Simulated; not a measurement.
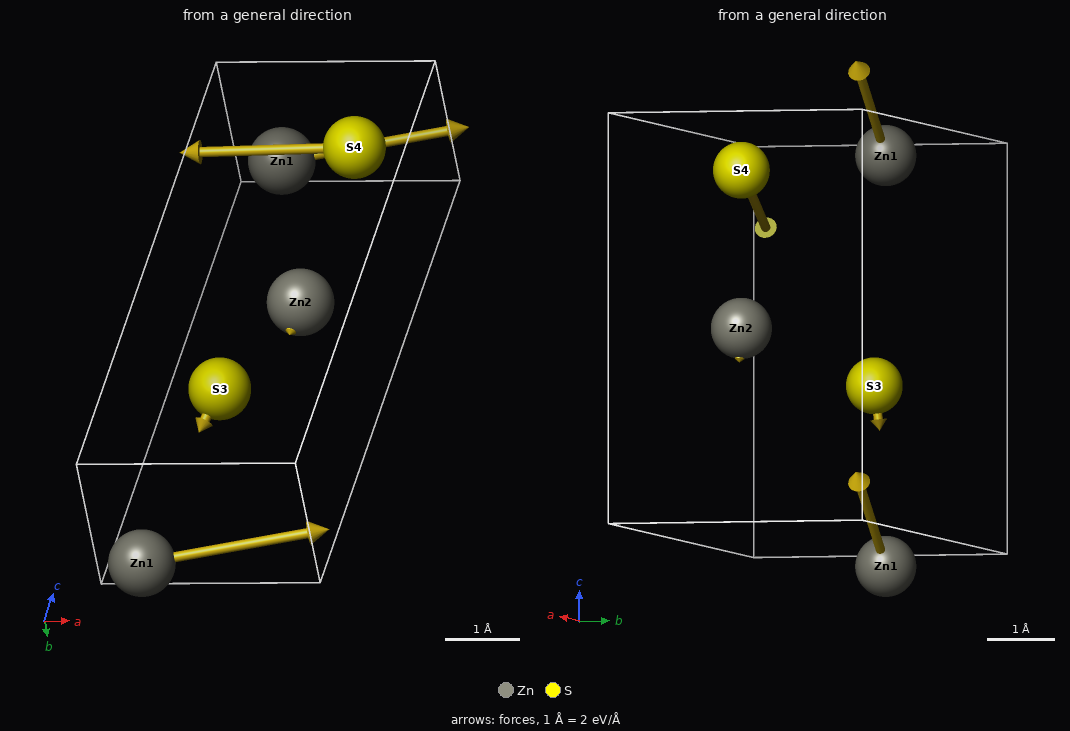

The crystal in a spheres-only representation, seen from two general directions. The parallelepiped is the simulation cell. The arrows are the computed forces on the atoms.

System: ZnS. Setup: DFT PBE, scalar-relativistic, plane waves, PAW; 420 eV cutoff, k-points on a 12×12×6 grid, Fermi-Dirac smearing of 0.02 eV, no spin polarisation.

> Judging by the arrows, is the geometry relaxed?

No. The atoms still feel forces of up to about 4.3 eV/Å, far above a usual threshold of 0.01 to 0.03 eV/Å.

The structure comes from a structure as deposited in the Crystallography Open Database. The cell was then strained or its atoms displaced on purpose. It went into a calculation with the program.

Cost: the PBE single point behind this (4 atoms in its input) took 30 s of wall time on one thread of Intel Xeon 6975P-C (Granite Rapids), with a peak memory of 0.84 GiB. The host was shared, so the time is rough. The program was a development build.
